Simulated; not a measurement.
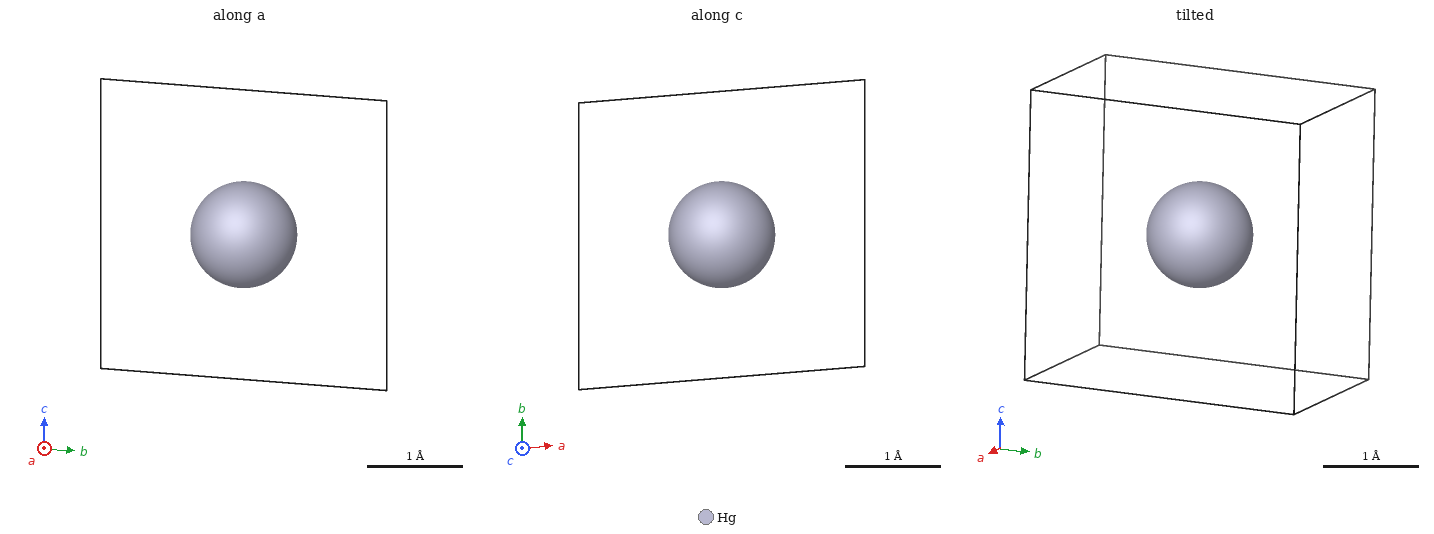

Crystal structure, ball-and-stick style, seen along the a axis, along the c axis and slightly off an axis. The wireframe shows the unit cell. Cell: a = 3.029 Å, b = 3.029 Å, c = 3.060 Å, α = 94.82°, β = 94.82°, γ = 84.97°.

Summary of the structure:

The element is mercury. Strictly the space group is C2/m (No. 12, within 0.01 Å). It is a distorted form of a primitive cubic structure, space group Pm-3m (No. 221) within 0.60 Å: simple cubic (α-Po type). The cell holds one atom. Hg bonds to six Hg in a distorted octahedral arrangement at about 3.0 Å. The bonds build a three-dimensional framework.

The cell started as a structure listed in the Materials Project. Earlier steps of the study may have refined or changed the cell and positions. It went into a calculation with the program.

The RPBE single point behind this took 3.4 s of wall time on one thread (processor not recorded). Launch command: `dft run input.yaml --threads 1 --pin off --max-ram 1331MiB --backend cpu --events-out ev --progress --plain --runs-dir out`. The program was a development build.
